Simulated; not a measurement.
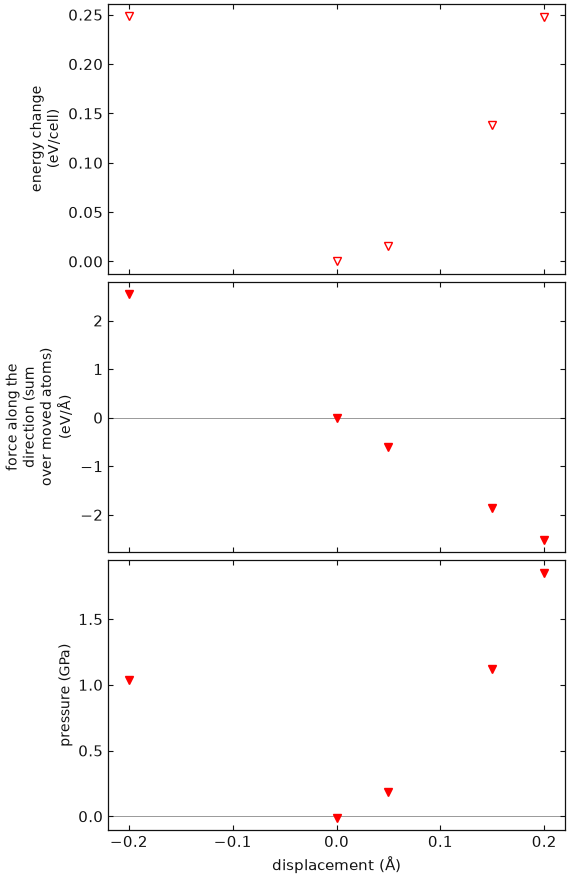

The figure shows the energy change, force along the direction (sum over moved atoms) and pressure against displacement for CoSi, space group P2_13 (No. 198).

The given structure:
```xyz
8
Lattice="4.4308 0.0000 0.0000 0.0000 4.4308 0.0000 0.0000 0.0000 4.4308" Properties=species:S:1:pos:R:3 pbc="T T T"
Co    0.6426    0.6426    0.6426
Co    1.5729    3.7883    2.8580
Co    2.8580    1.5729    3.7883
Co    3.7883    2.8580    1.5729
Si    3.7359    3.7359    3.7359
Si    2.9104    0.6949    1.5205
Si    1.5205    2.9104    0.6949
Si    0.6949    1.5205    2.9104
```

How it was computed, with an electronic-structure code: one atom of a crystal moved along a line, all else fixed, by plane-wave density functional theory with PAW datasets, free energies less that of the undisturbed cell, pressure positive in compression; scalar-relativistic. Level: PBE, no spin polarisation.

```csv
setting,value
wave cutoff,420 eV
k mesh,10×10×10
occupations,Gaussian
smearing width,0.15 eV
k shift,"(0, 0, 0) (mesh steps)"
start,relaxed
moved atom,1
direction,"(0.3414, -0.4716, -0.813) (Cartesian unit vector)"
```

The point at displacement −0.10 Å is left out of the plot. What does the calculation give there?

```json
{"displacement (Å)": "-0.10", "energy change (eV/cell)": "0.0612", "force along the direction (sum over moved atoms) (eV/Å)": "1.23", "pressure (GPa)": "0.134"}
```

Caveats: no spin polarisation, a magnetic state may lie lower.

Timing: 6 of the runs behind this (PBE single point; inputs of 8 atoms) needed 16 to 85 s of wall time each (median 77 s), on 2 threads of Intel Xeon Platinum 8259CL (Skylake/Cascade Lake). Launch command: `dft run input.yaml --threads 2 --pin off --max-ram 5120MiB --backend cpu --events-out ev --progress --plain --runs-dir out`. The hosts were shared with other jobs. The program was a development build.
